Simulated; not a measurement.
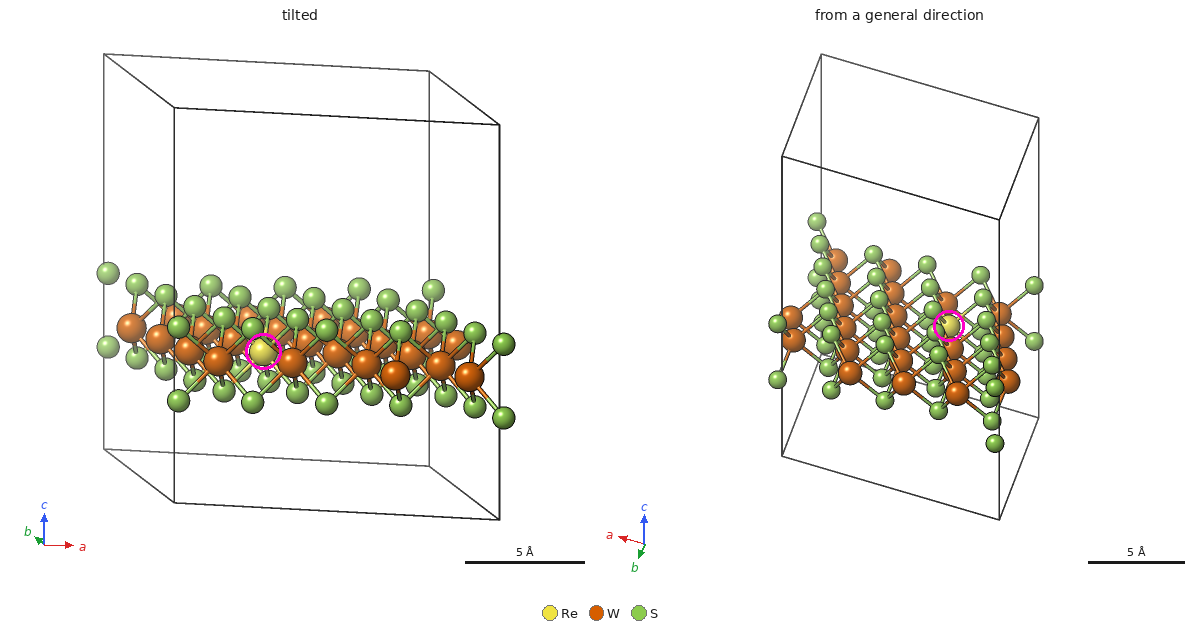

Ball-and-stick drawing of the structure, looking slightly off an axis and from a general direction. Thin lines show the supercell, with boundary atoms drawn in all their periodic places. The host is WS$_{2}$, in a cell of 63 sites, and the cell carries a charge of +1. A ring marks the defect's site.

> What kind of defect was put in?

Rhenium on a tungsten site (a substitutional impurity). It is bonded to six S in a trigonal prismatic arrangement at about 2.4 Å. Some metal-metal contacts may not be counted.

Setup: unnamed code, DFT PBE+D3(BJ), scalar-relativistic, plane waves, PAW; a kinetic-energy cutoff of 420 eV, k-grid 1×1×1, Gaussian smearing of 0.01 eV, collinear spins.

> Does a spin moment come with the defect?

No net moment in this solution.

The atoms were relaxed in the host's cell with the program, DFT PBE+D3(BJ), scalar-relativistic, plane waves, PAW.

Run time: the PBE+D3(BJ) relaxation behind this (63 atoms in its input) took 2 min on 4 threads of Intel Xeon 6975P-C (Granite Rapids), with a peak memory of 5.7 GiB. The machine was shared, so the time is rough. The program was a development build.
